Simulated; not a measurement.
# Calculations on TlNi2S2

## 1. Relaxation

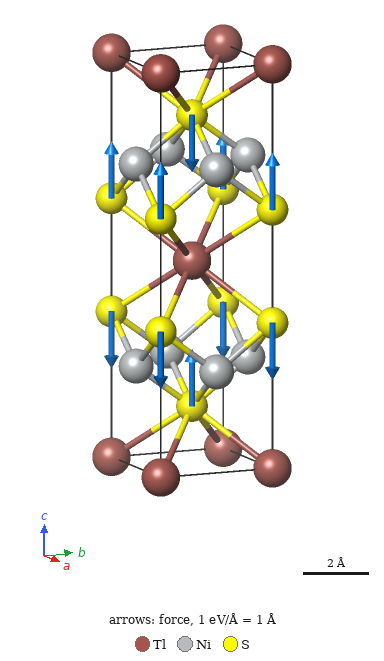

Starting geometry of a crystal of TlNi₂S₂ (set up in I4/mmm) with the computed forces as blue arrows. A ball-and-stick model of the conventional cell (2 times the calculation's cell), seen slightly off an axis. Lengths and directions refer to the drawn axes.

Case: the database's cell, atoms relaxed.

Level of theory: DFT PBE+D3(BJ), scalar-relativistic, plane waves, PAW.

Input file:
```yaml
crystal:
  lattice:
    - [-1.896, 1.896, 6.385]
    - [1.896, -1.896, 6.385]
    - [1.896, 1.896, -6.385]
  atoms:
    - { symbol: Tl, position: [0.0, 0.0, 0.0] }
    - { symbol: Ni, position: [0.75, 0.25, 0.5] }
    - { symbol: Ni, position: [0.25, 0.75, 0.5] }
    - { symbol: S, position: [0.36, 0.36, 0.0] }
    - { symbol: S, position: [0.64, 0.64, 0.0] }
basis:
  ecutwfc: 420
kpoints:
  mp_grid: { grid: [14, 14, 14] }
hamiltonian:
  xc: pbe
  dispersion: d3bj
scf:
  occupations: { method: gaussian, width: 0.1 }
output:
  forces: true
  stress: true
  eigenvalues: true
relax:
  adjacent_minimum: "off"
  f_tol: 0.01
  max_steps: 40
```

Command:
```bash
dft run input.yaml --threads 1 --pin off --max-ram 2560MiB --backend cpu --events-out ev --progress --plain --runs-dir out
```

Is this structure relaxed? If not, where do the atoms go?

Answer. It isn't relaxed: the largest force vector, on S atoms, is 1.81 eV/Å. The atoms end up moving mostly along the starting forces (cosine between the two patterns 1.00). Over 3 accepted moves (4 points after the start) the energy falls by 79.2 meV per atom. Largest force component: 1.8 eV/Å at the start, 0.0071 eV/Å at the end. 1 step only repeated the SCF at the same geometry. The largest moves, 0.20 Å, are those of S4 and S5. S4 goes along −c. Tl and Ni stay in place. The cell stays as it was. Near-neighbour distances that change, for instance: Tl1–S4 3.223 → 3.341 Å, Ni2–S4 2.360 → 2.244 Å. Among the angles between lasting bonds that change: S4–Ni2–S4 106.9° → 115.3°, Ni2–S5–Ni2 106.9° → 115.3°, S4–Ni2–S5 110.8° → 106.6°. The space group stays I4/mmm (No. 139). Cost: 4.1 min on 1 thread of Arm Neoverse V1, with other jobs on the host, peak memory 0.79 GiB.

## 2. Relaxation

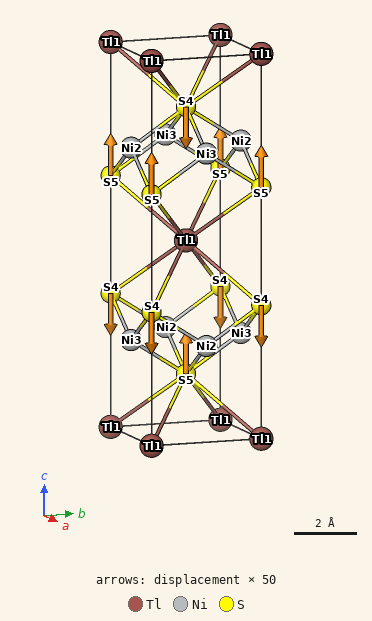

A relaxation of crystalline TlNi₂S₂ (set up in I4/mmm). The starting structure is drawn; orange arrows show the displacements (the part carried along by the change of the cell is left out), 50 times their true length.

Style: ball-and-stick. Shown: the conventional cell (2 times the calculation's cell), slightly off an axis. Lengths and directions refer to the drawn axes.

Case: volume × 1.03, shape and atoms relaxed.

The calculation used DFT PBE+D3(BJ), scalar-relativistic, plane waves, PAW.

The input:
```yaml
crystal:
  lattice:
    - [-1.8960106655, 1.8960106655, 6.3253145222]
    - [1.8960106655, -1.8960106655, 6.3253145222]
    - [1.8960106655, 1.8960106655, -6.3253145222]
  atoms:
    - { symbol: Tl, position: [0.0, 0.0, 0.0] }
    - { symbol: Ni, position: [0.75, 0.25, 0.5] }
    - { symbol: Ni, position: [0.25, 0.75, 0.5] }
    - { symbol: S, position: [0.3467709497, 0.3467709497, 0.0] }
    - { symbol: S, position: [0.6532290503, 0.6532290503, 0.0] }
basis:
  ecutwfc: 420
kpoints:
  mp_grid: { grid: [14, 14, 14] }
hamiltonian:
  xc: pbe
  dispersion: d3bj
scf:
  occupations: { method: gaussian, width: 0.1 }
output:
  forces: true
  stress: true
  eigenvalues: true
relax:
  adjacent_minimum: "off"
  f_tol: 0.01
  max_steps: 30
  cell: { stress_tol: 0.1, fix: [volume] }
```

Launched with:
```bash
dft run input.yaml --threads 1 --pin off --max-ram 2560MiB --backend cpu --events-out ev --progress --plain --runs-dir out
```

Which element moves most?

Answer. Sulfur: up to 0.028 Å, against 0.000 Å for thallium.

What did the optimiser do to the structure, and how much energy did it gain?

Answer. The largest moves relative to the cell, 0.028 Å, are those of S4 and S5. S4 goes along −c. Tl and Ni stay in place. The drawn cell changes at constant volume: a = b 3.792 → 3.778 Å (−0.4 %), c 12.651 → 12.745 Å (+0.7 %). Near-neighbour distances that change, for instance: Tl1–S4 3.309 → 3.326 Å, Ni2–S4 2.257 → 2.241 Å. The space group stays I4/mmm (No. 139). After 2 accepted moves (3 points after the start) the energy has fallen by 8.9 meV per cell of the calculation. Largest force component: 0.29 eV/Å at the start, 0.0093 eV/Å at the end. The pressure goes from −2.53 to −1.44 GPa. At 1 point the geometry stayed and the basis and grid were re-selected for the new cell (energy shift of less than 0.05 meV per cell of the calculation at most each time).

## 3. A change

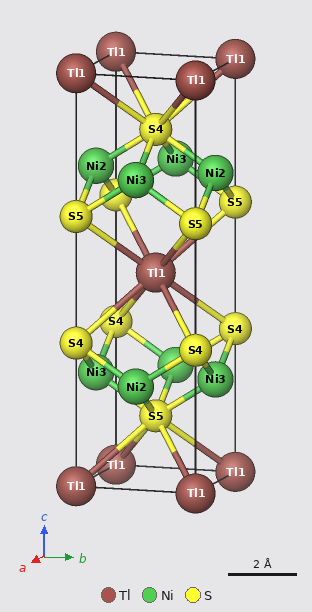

Reference structure: solid TlNi2S2 (set up in I4/mmm). The picture is a ball-and-stick view of the conventional cell (2 times the calculation's cell), seen slightly off an axis. Lengths and directions refer to the drawn axes.

Computed with DFT PBE+D3(BJ), scalar-relativistic, plane waves, PAW. (plane-wave cutoff 420 eV; k-point mesh 14 × 14 × 14; occupations gaussian; smearing width 0.1 eV; no spin polarisation)

Change: The volume is changed by +3.0 %. The cell's shape and the atoms are relaxed at that volume.

Q: What does the calculation give for the changed structure?

A: The energy rises by 2.6 meV per atom. Pressure: 0.0 GPa before, −1.4 GPa after. Cell: a = b 3.755 → 3.778 Å (+0.6 %), c 12.527 → 12.745 Å (+1.7 %). Volume +3.0 %. The largest moves relative to the cell, 0.028 Å, are those of S4 and S5. S4 goes along −c. Tl and Ni stay in place. Among the bonded contacts that change: S–Tl 3.276 → 3.326 Å, Ni–S 2.235 → 2.241 Å. The space group stays I4/mmm (No. 139).

The changed structure in the same view:

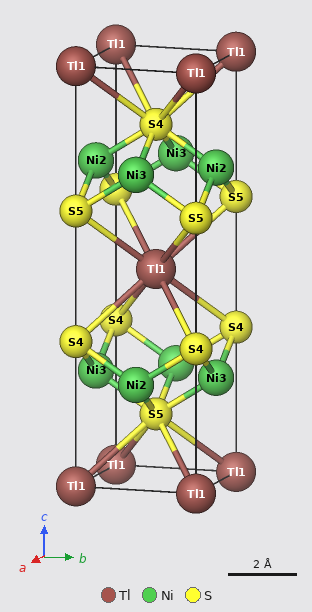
